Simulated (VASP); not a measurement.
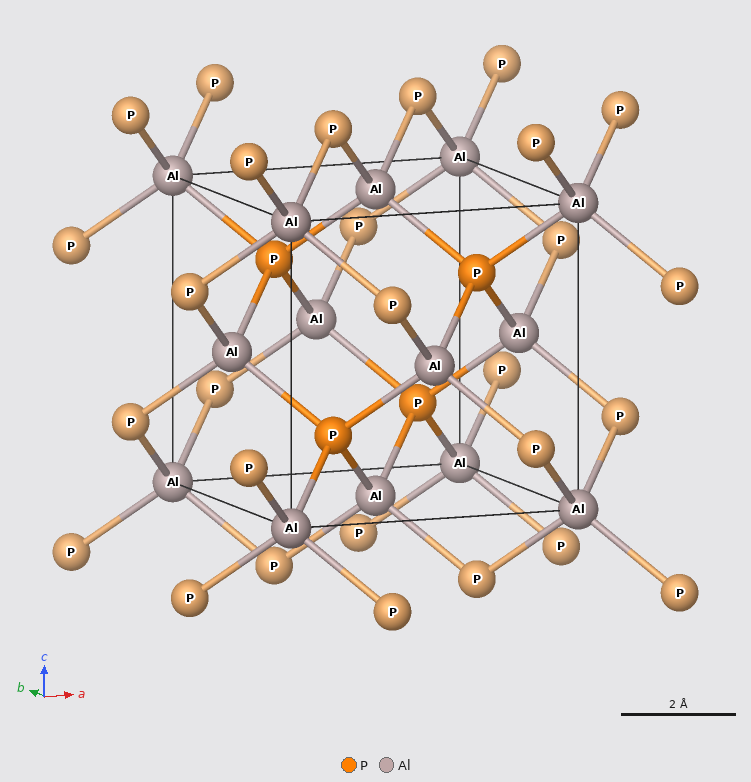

Fig. 1: The structure (ball-and-stick view of the cell 4 times as large as that of the calculation, set on its symmetry axes, seen slightly off an axis; neighbours outside the cell are drawn fainter). Near neighbours in the crystal (not all of them lie inside the picture): P has 4 Al at 2.36 Å; Al has 4 P at 2.36 Å.

# Run report: AlP, single-point calculation

System: AlP (F-43m, 2 atoms in the cell).
Method: Kohn-Sham DFT of a periodic cell, PBE, VASP PAW PBE potentials, gw, light, no spin polarisation (VASP 6.6.1).

The structure derives from an entry of the Crystallography Open Database.

### INCAR
```
PREC = Accurate
ENCUT = 450
EDIFF = 1E-7
ISMEAR = 0
SIGMA = 0.02
LREAL = False
LASPH = True
NELM = 60
ALGO = Fast
ISIF = 2
LWAVE = False
LCHARG = True
GGA = PE
LELF = True
LVHAR = True
```

### KPOINTS
```
Automatic mesh
0
Gamma
  4 4 4
```

### POSCAR
```
AlP
1.0
    0.0000000000      2.7255000000      2.7255000000
    2.7255000000      0.0000000000      2.7255000000
    2.7255000000      2.7255000000      0.0000000000
P Al
1 1
Direct
    0.7500000000      0.7500000000      0.7500000000
    0.0000000000      0.0000000000      0.0000000000
```

Command:
```bash
cat potpaw_PBE.64/P_GW/POTCAR potpaw_PBE.64/Al_GW/POTCAR > POTCAR
mpirun -np 1 vasp_std > vasp.out
```

### OSZICAR
```
N       E                     dE             d eps       ncg     rms          rms(c)
DAV:   1     0.956703271912E+01    0.95670E+01   -0.34396E+03   128   0.758E+02
DAV:   2    -0.100999000581E+02   -0.19667E+02   -0.19459E+02   200   0.113E+02
DAV:   3    -0.106482030672E+02   -0.54830E+00   -0.54830E+00   160   0.192E+01
DAV:   4    -0.106575138556E+02   -0.93108E-02   -0.93108E-02   208   0.238E+00
DAV:   5    -0.106575681711E+02   -0.54315E-04   -0.54316E-04   160   0.164E-01    0.326E+00
RMM:   6    -0.103199825867E+02    0.33759E+00   -0.38958E-01   151   0.363E+00    0.174E+00
RMM:   7    -0.102738669745E+02    0.46116E-01   -0.29457E-01   155   0.337E+00    0.588E-01
RMM:   8    -0.102740194654E+02   -0.15249E-03   -0.19155E-02   137   0.151E+00    0.962E-02
RMM:   9    -0.102737375716E+02    0.28189E-03   -0.44818E-03   170   0.708E-01    0.446E-02
RMM:  10    -0.102740295036E+02   -0.29193E-03   -0.12100E-03   160   0.300E-01    0.523E-02
RMM:  11    -0.102738758466E+02    0.15366E-03   -0.25760E-04   160   0.162E-01    0.137E-02
RMM:  12    -0.102738749663E+02    0.88036E-06   -0.12189E-04   168   0.983E-02    0.376E-03
RMM:  13    -0.102738765318E+02   -0.15655E-05   -0.19864E-05   171   0.614E-02    0.291E-03
RMM:  14    -0.102738766336E+02   -0.10179E-06   -0.32188E-06   175   0.171E-02    0.241E-03
RMM:  15    -0.102738765561E+02    0.77516E-07   -0.16902E-06   161   0.110E-02    0.631E-04
RMM:  16    -0.102738764681E+02    0.87981E-07   -0.18720E-07   103   0.607E-03
   1 F= -.10273876E+02 E0= -.10273876E+02  d E =-.184625E-18
```

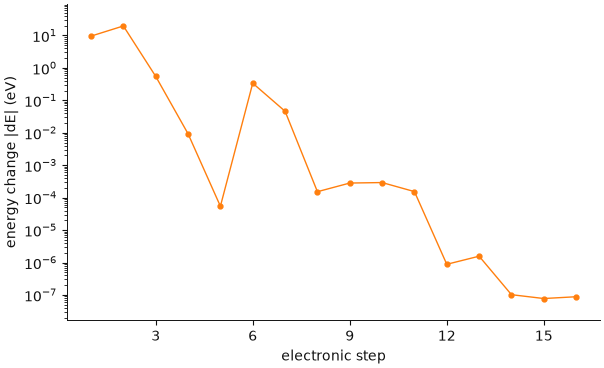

Fig. 2: Convergence of the self-consistent field: energy change |dE| against the electronic step. It takes 16 electronic steps. The density is held fixed in the first few steps, and dE rises again when its update begins.

### Parts of OUTCAR
```
PREC = Accurate
   ENCUT = 450
   EDIFF = 1E-7
   ISMEAR = 0
   LREAL = False
   LASPH = True
   NELM = 60
   ISIF = 2
   GGA = PE

 ion  position               nearest neighbor table
   1  0.750  0.750  0.750-   2 2.36   2 2.36   2 2.36   2 2.36
   2  0.000  0.000  0.000-   1 2.36   1 2.36   1 2.36   1 2.36

  LATTYP: Found a face centered cubic cell.
 ALAT       =     5.4510000000

  Lattice vectors:

 A1 = (   0.0000000000,   2.7255000000,   2.7255000000)
 A2 = (   2.7255000000,   0.0000000000,   2.7255000000)
 A3 = (   2.7255000000,   2.7255000000,   0.0000000000)

Analysis of symmetry for initial positions (statically):
=====================================================================
 Subroutine PRICEL returns:
 Original cell was already a primitive cell.

 Routine SETGRP: Setting up the symmetry group for a
 face centered cubic supercell.

 Subroutine GETGRP returns: Found 24 space group operations
 (whereof 24 operations were pure point group operations)
 out of a pool of 48 trial point group operations.

The static configuration has the point symmetry T_d .

Analysis of symmetry for dynamics (positions and initial velocities):
=====================================================================
 Subroutine PRICEL returns:
 Original cell was already a primitive cell.

 Routine SETGRP: Setting up the symmetry group for a
 face centered cubic supercell.

 Subroutine GETGRP returns: Found 24 space group operations
 (whereof 24 operations were pure point group operations)
 out of a pool of 48 trial point group operations.

The dynamic configuration has the point symmetry T_d .

 Subroutine INISYM returns: Found 24 space group operations
 (whereof 24 operations are pure point group operations),
 and found     1 'primitive' translations

----------------------------------------------------------------------------------------

                                     Primitive cell

  volume of cell :      40.4919

  direct lattice vectors                    reciprocal lattice vectors
     0.000000000  2.725500000  2.725500000    -0.183452578  0.183452578  0.183452578
     2.725500000  0.000000000  2.725500000     0.183452578 -0.183452578  0.183452578
     2.725500000  2.725500000  0.000000000     0.183452578  0.183452578 -0.183452578

  length of vectors
     3.854439064  3.854439064  3.854439064     0.317749185  0.317749185  0.317749185

  position of ions in fractional coordinates (direct lattice)
     0.750000000  0.750000000  0.750000000
     0.000000000  0.000000000  0.000000000

  ion indices of the primitive-cell ions
   primitive index   ion index
                 1           1
                 2           2

----------------------------------------------------------------------------------------

 KPOINTS: Automatic mesh

Automatic generation of k-mesh.
 Grid dimensions read from file:
 generate k-points for:    4    4    4

 Generating k-lattice:

  Cartesian coordinates                     Fractional coordinates (reciprocal lattice)
    -0.045863144  0.045863144  0.045863144     0.250000000  0.000000000  0.000000000
     0.045863144 -0.045863144  0.045863144     0.000000000  0.250000000  0.000000000
     0.045863144  0.045863144 -0.045863144     0.000000000  0.000000000  0.250000000

  Length of vectors
     0.079437296  0.079437296  0.079437296

  Shift w.r.t. Gamma in fractional coordinates (k-lattice)
     0.000000000  0.000000000  0.000000000

 Subroutine IBZKPT returns following result:
 ===========================================

 Found      8 irreducible k-points:

 Following reciprocal coordinates:
            Coordinates               Weight
  0.000000  0.000000  0.000000      1.000000
  0.250000  0.000000  0.000000      8.000000
  0.500000  0.000000  0.000000      4.000000
  0.250000  0.250000  0.000000      6.000000
  0.500000  0.250000  0.000000     24.000000
 -0.250000  0.250000  0.000000     12.000000
  0.500000  0.500000  0.000000      3.000000
 -0.250000  0.500000  0.250000      6.000000
   k-points           NKPTS =      8   k-points in BZ     NKDIM =      8   number of bands    NBANDS=      8
   number of dos      NEDOS =    301   number of ions     NIONS =      2
   total plane-waves  NPLWV =  21952
   dimension x,y,z NGX =    28 NGY =   28 NGZ =   28
   dimension x,y,z NGXF=    56 NGYF=   56 NGZF=   56
   ions per type =               1   1
   NGX,Y,Z   is equivalent  to a cutoff of  12.08, 12.08, 12.08 a.u.
   NGXF,Y,Z  is equivalent  to a cutoff of  24.15, 24.15, 24.15 a.u.
 SYSTEM =  unknown system
   PREC   = accura    normal or accurate (medium, high low for compatibility)
   ISTART =      0    job   : 0-new  1-cont  2-samecut
   ICHARG =      2    charge: 1-file 2-atom 10-const
   ISPIN  =      1    spin polarized calculation?
   LNONCOLLINEAR =      F non collinear calculations
   LSORBIT =      F    spin-orbit coupling
   LASPH  =      T    aspherical Exc in radial PAW
   ENCUT  =  450.0 eV  33.07 Ry    5.75 a.u.   6.67  6.67  6.67*2*pi/ulx,y,z
   NELM   =     60;   NELMIN=  2; NELMDL= -5     # of ELM steps
   EDIFF  = 0.1E-06   stopping-criterion for ELM
   LREAL  =      F    real-space projection
   EDIFFG = 0.1E-05   stopping-criterion for IOM
   NSW    =      0    number of steps for IOM
   IBRION =     -1    ionic relax: 0-MD 1-quasi-New 2-CG
   NFREE  =      0    steps in history (QN), initial steepest desc. (CG)
   ISIF   =      2    stress and relaxation
   ISYM   =      2    0-nonsym 1-usesym 2-fastsym
   POTIM  = 0.5000    time-step for ionic-motion
   TEBEG  =    0.0;   TEEND  =   0.0 temperature during run
   PSTRESS=    0.0 pullay stress
   NELECT =       8.0000    total number of electrons
   NUPDOWN=      -1.0000    fix difference up-down
   EMIN   =  10.00;   EMAX   =-10.00  energy-range for DOS
   EFERMI =   0.00;   METHOD = LEGACY
   ISMEAR =     0;   SIGMA  =   0.02  broadening in eV -4-tet -1-fermi 0-gaus
   EFERMI_NEDOS =   21; number of points for ismear=-14 and -15
   IALGO  =     68    algorithm
   IMIX   =      4    mixing-type and parameters
     AMIX     =   0.40;   BMIX     =  1.00
     AMIX_MAG =   1.60;   BMIX_MAG =  1.00
  volume/ion in A,a.u.               =      20.25       136.63
  Fermi-wavevector in a.u.,A,eV,Ry     =   0.953488  1.801831 12.369596  0.909140
  Thomas-Fermi vector in A             =   2.082148
   LORBIT       =      0    0 simple, 1 ext, 2 COOP (PROOUT), +10 PAW based schemes
   GGA     = PE    functional components
   LHFCALC =     F    Hartree Fock is set to
   AEXX    =    0.0000 exact exchange contribution
   IVDW    =     0    specifies the selected vdW correction
   LEPSILON=     F    determine dielectric tensor
   LRPA    =     F    only Hartree local field effects (RPA)
 non-spin polarized calculation
 RMM-DIIS sequential band-by-band and
 Gauss-broadening in eV      SIGMA  =   0.02
  energy-cutoff  :      450.00
  volume of cell :       40.49
 maximum number of plane-waves:       893
 NGX is ok and might be reduce to    28
   NGX = 13   NGY = 13   NGZ = 13

 number of electron       7.9999999 magnetization

 Free energy of the ion-electron system (eV)
  ---------------------------------------------------
  ext. energy  EPLUGINS =         0.00000000
  ---------------------------------------------------
  free energy    TOTEN  =       -10.27387647 eV

  energy without entropy =      -10.27387647  energy(sigma->0) =      -10.27387647

 E-fermi :   4.0646     XC(G=0):  -9.2359     alpha+bet :-10.8089

 val. band max:        3.9452501669   @ k =   0.0000   0.0000   0.0000
 cond. band min:       5.4911219761   @ k =   0.5000   0.5000   0.0000
 fundamental gap:      1.5458718092
 Fermi energy:         4.0645669367

 k-point     1 :       0.0000    0.0000    0.0000
  band No.  band energies     occupation
      1      -7.5964      2.00000
      2       3.9452      2.00000
      3       3.9453      2.00000
      4       3.9453      2.00000
      5       7.2816      0.00000
      6       8.4862      0.00000
      7       8.4862      0.00000
      8       8.4862      0.00000

 k-point     2 :       0.2500    0.0000    0.0000
  band No.  band energies     occupation
      1      -6.9332      2.00000
      2       0.7524      2.00000
      3       3.4982      2.00000
      4       3.4982      2.00000
      5       7.2744      0.00000
      6       9.0760      0.00000
      7       9.0760      0.00000
      8      10.9043      0.00000

 k-point     3 :       0.5000    0.0000    0.0000
  band No.  band energies     occupation
      1      -5.8985      2.00000
      2      -1.6233      2.00000
      3       3.1750      2.00000
      4       3.1750      2.00000
      5       6.7604      0.00000
      6       8.7384      0.00000
      7       8.7384      0.00000
      8      12.2206      0.00000

 k-point     4 :       0.2500    0.2500    0.0000
  band No.  band energies     occupation
      1      -6.7049      2.00000
      2       1.0454      2.00000
      3       2.6432      2.00000
      4       2.6432      2.00000
      5       6.7860      0.00000
      6       8.0185      0.00000
      7      11.0224      0.00000
      8      11.0228      0.00000

 k-point     5 :       0.5000    0.2500    0.0000
  band No.  band energies     occupation
      1      -5.6324      2.00000
      2      -0.9867      2.00000
      3       1.2596      2.00000
      4       2.3819      2.00000
      5       6.7160      0.00000
      6       9.2481      0.00000
      7      10.8497      0.00000
      8      11.0542      0.00000

 k-point     6 :      -0.2500    0.2500    0.0000
  band No.  band energies     occupation
      1      -6.0223      2.00000
      2      -0.4224      2.00000
      3       1.0908      2.00000
      4       3.0956      2.00000
      5       7.7022      0.00000
      6      10.0430      0.00000
      7      10.1360      0.00000
      8      10.5694      0.00000

 k-point     7 :       0.5000    0.5000    0.0000
  band No.  band energies     occupation
      1      -5.2266      2.00000
      2      -1.3979      2.00000
      3       1.8224      2.00000
      4       1.8224      2.00000
      5       5.4911      0.00000
      6       6.3920      0.00000
      7      15.0388      0.00000
      8      15.0408      0.00000

 k-point     8 :      -0.2500    0.5000    0.2500
  band No.  band energies     occupation
      1      -5.1757      2.00000
      2      -1.0050      2.00000
      3       0.7442      2.00000
      4       1.1013      2.00000
      5       8.2562      0.00000
      6       9.8941      0.00000
      7      10.0727      0.00000
      8      10.3167      0.00000

------------------------ aborting loop because EDIFF is reached ----------------------------------------

  FORCE on cell =-STRESS in cart. coord.  units (eV):
  Direction    XX          YY          ZZ          XY          YZ          ZX
  --------------------------------------------------------------------------------------
  -------------------------------------------------------------------------------------
  Total        0.7659032      0.7659032      0.7659032     -0.0000000      0.0000000      0.0000000
  in kB       30.3051126     30.3051126     30.3051126     -0.0000000      0.0000000      0.0000000
  external PRESSURE =      30.3051126 kB  Pullay stress =       0.0000000 kB

 VOLUME and BASIS-vectors are now :
 -----------------------------------------------------------------------------
  energy-cutoff  :      450.00
  volume of cell :       40.49
      direct lattice vectors                 reciprocal lattice vectors
     0.000000000  2.725500000  2.725500000    -0.183452578  0.183452578  0.183452578
     2.725500000  0.000000000  2.725500000     0.183452578 -0.183452578  0.183452578
     2.725500000  2.725500000  0.000000000     0.183452578  0.183452578 -0.183452578

 POSITION                                       TOTAL-FORCE (eV/Angst)
 -----------------------------------------------------------------------------------
      4.08825      4.08825      4.08825         0.000000      0.000000      0.000000
      0.00000      0.00000      0.00000        -0.000000     -0.000000     -0.000000
 -----------------------------------------------------------------------------------
    total drift:                                0.000000      0.000000      0.000000

  FREE ENERGIE OF THE ION-ELECTRON SYSTEM (eV)
  ---------------------------------------------------
  free  energy   TOTEN  =       -10.2738764681 eV

  energy  without entropy=      -10.2738764681  energy(sigma->0) =      -10.27387647
```

### CONTCAR
```
AlP
   1.00000000000000
     0.0000000000000000    2.7254999999999998    2.7254999999999998
     2.7254999999999998    0.0000000000000000    2.7254999999999998
     2.7254999999999998    2.7254999999999998    0.0000000000000000
  P               Al
     1     1
Direct
     0.7500000000000000    0.7500000000000000    0.7500000000000000
     0.0000000000000000    0.0000000000000000    0.0000000000000000

  0.00000000E+00  0.00000000E+00  0.00000000E+00
  0.00000000E+00  0.00000000E+00  0.00000000E+00
```

### Summary

| quantity | value |
| --- | --- |
| outcome | converged |
| space group (tolerance 0.01 Å) | F-43m (216) |
| electrons treated | 8 |
| free energy | −10.2739 eV |
| Fermi energy | 4.065 eV |
| gap on the k-point mesh | 1.55 eV |
| pressure | 3.03 GPa |
| largest force (length of the vector) | under 0.001 eV/Å |
| hardware | 1 thread of Intel Xeon @ 2.50GHz (Skylake/Cascade Lake), 176 GiB of memory available, shared host |
| wall time | 9.6 s |
| peak memory | 0.14 GiB |
